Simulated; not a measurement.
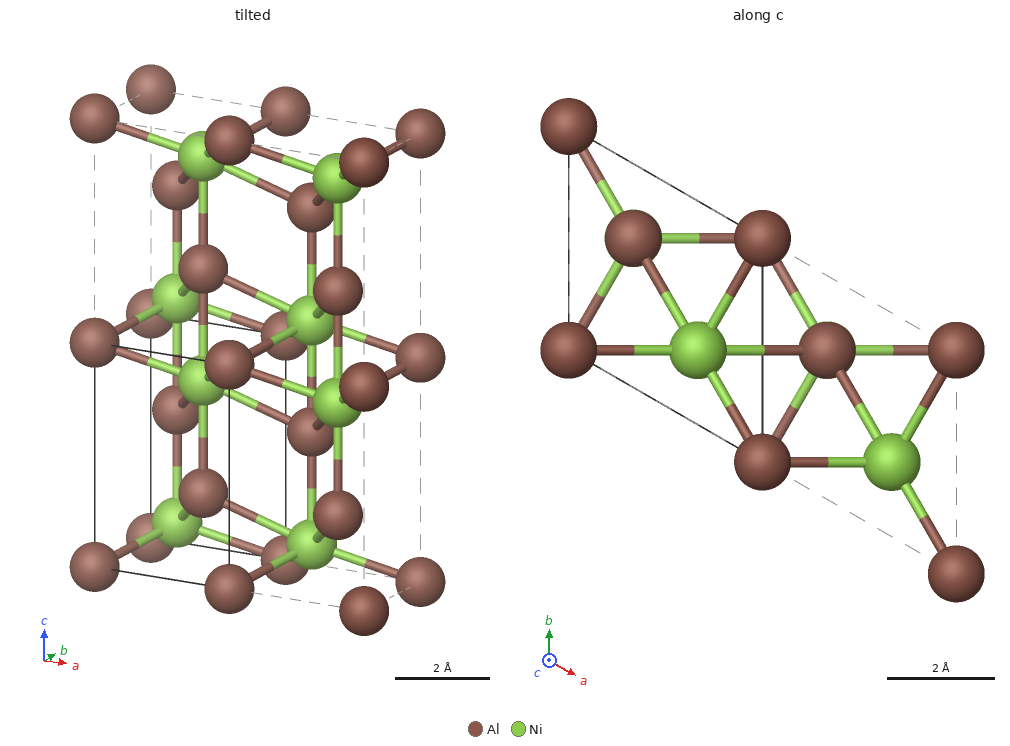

Drawn in the ball-and-stick manner and seen slightly off an axis and along the c axis. The structure is repeated 2×1×2 times; solid lines mark one simulation cell.

The program read this input:
```yaml
crystal:
  lattice:
    - [4.2032966255, 0.0, 0.0]
    - [-2.1016483127, 3.6401616573, 0.0]
    - [0.0, 0.0, 4.8594646107]
  atoms:
    - { symbol: Al, position: [0.0, 0.0, 0.0] }
    - { symbol: Al, position: [0.3333333333, 0.6666666667, 0.6477829059] }
    - { symbol: Al, position: [0.6666666667, 0.3333333333, 0.3522170941] }
    - { symbol: Ni, position: [0.3333333333, 0.6666666667, 0.1455709067] }
    - { symbol: Ni, position: [0.6666666667, 0.3333333333, 0.8544290933] }
basis:
  ecutwfc: 420
kpoints:
  mp_grid: { grid: [12, 12, 10] }
hamiltonian:
  xc: pbesol
scf:
  occupations: { method: gaussian, width: 0.15 }
output:
  forces: true
  stress: true
  eigenvalues: true
```
Run as:
```sh
dft run input.yaml --threads 2 --pin off --max-ram 5120MiB --backend cpu --events-out ev --progress --plain --runs-dir out
```

The numbers come from DFT PBEsol, scalar-relativistic, plane waves, PAW, using a basis cut at 420 eV, k-grid 12×12×10, Gaussian smearing of 0.15 eV, no spin polarisation (a spin-restricted run, not always the ground state).

> Metal or not?

No gap: in this calculation bands cross the Fermi level.

> Under what pressure is the structure?

The computed pressure is -10.8 GPa (stretched: it would shrink). The stress isn't hydrostatic: its largest component is 13.7 GPa in size.

It derives from a structure listed in the Materials Project. The cell was then strained or its atoms displaced on purpose. It went into a calculation with the program.

At this level of theory the run's own cell isn't at rest (stretched, at -11 GPa), so its distances can differ from those at equilibrium, the more so the softer the solid.

Timing: the PBEsol single point behind this (5 atoms in its input) took 8.8 s (wall time) on 2 threads of Intel Xeon Platinum 8375C (Ice Lake), with a peak memory of 0.56 GiB. The host was shared, and the program was a development build.
